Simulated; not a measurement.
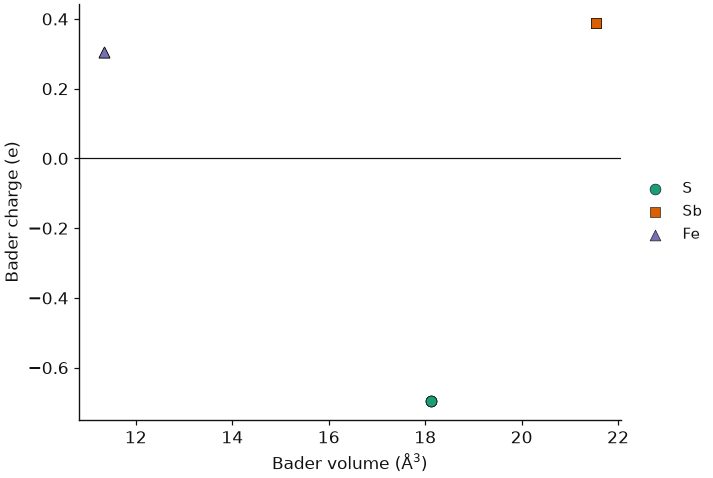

Source: calculation with the program.

Bader charges of the atoms (positive: electrons lost), against the volumes of their basins.

Input of the run:

```
crystal:
  lattice:
    - [6.069055, 0.0, 0.0]
    - [0.0, 5.978322, 0.0]
    - [2.28627, 0.0, 5.621961]
  atoms:
    - { symbol: Fe, position: [0.7, 0.015, 0.3] }
    - { symbol: Fe, position: [0.3, 0.515, 0.2] }
    - { symbol: Fe, position: [0.3, 0.985, 0.7] }
    - { symbol: Fe, position: [0.7, 0.485, 0.8] }
    - { symbol: Sb, position: [0.149, 0.131, 0.132] }
    - { symbol: Sb, position: [0.851, 0.631, 0.368] }
    - { symbol: Sb, position: [0.851, 0.869, 0.868] }
    - { symbol: Sb, position: [0.149, 0.369, 0.632] }
    - { symbol: S, position: [0.644, 0.145, 0.667] }
    - { symbol: S, position: [0.356, 0.645, 0.833] }
    - { symbol: S, position: [0.356, 0.855, 0.333] }
    - { symbol: S, position: [0.644, 0.355, 0.167] }
  symmetry: { tolerance: 0.0003 }
kpoints:
  mp_grid: { grid: [5, 5, 5], shift: [0, 0, 0] }
  band_path:
    path:
      - [0.0, 0.0, 0.0]
      - [0.0, -0.5, 0.0]
      - [0.0, -0.5, -0.5]
      - [0.0, 0.0, -0.5]
      - [0.0, 0.0, 0.0]
      - [-0.5, 0.0, -0.5]
      - [-0.5, -0.5, -0.5]
      - [0.0, -0.5, 0.0]
      - [-0.5, -0.5, 0.0]
      - [-0.5, 0.0, 0.0]
      - [0.0, 0.0, 0.0]
    npoints: 6
magnetization:
  spin_polarized: false
scf:
  occupations: { method: fermi_dirac }
  lower_state_search: "off"
  max_iter: 200
hamiltonian:
  pseudopotentials: { kind: paw }
  xc: pbe
basis:
  ecutwfc: 420
  fft_grid_basis: typed
output:
  forces: true
  stress: true
  eigenvalues: true
  bader: true
  populations: true
  elf: true
  write_potential: true
  volumetric_format: npy
  dos:
    e_range: [-12, 8]
    de: 0.05
    projected: { site_lists: { Fe: [Fe], S: [S], Sb: [Sb] } }
checkpoint:
  read: saved_state
```

Q: What are the charges by element?

A: The Bader charges are Sb +0.39 e, Fe +0.31 e and S −0.70 e. Summed over the cell, Sb gives up most (1.6 e) and S takes most (2.8 e).

Q: Which atoms take the most room?

A: Sb has the largest basins, 21.5 Å³ on average, and Fe the smallest, 11.3 Å³.

The atoms aren't at rest in this cell (largest force 0.3 eV/Å), so the relaxed material can differ.

Timing: the run behind this (12 atoms in its input) took 4.3 min (wall time) on one thread (processor not recorded). The program was a development build.
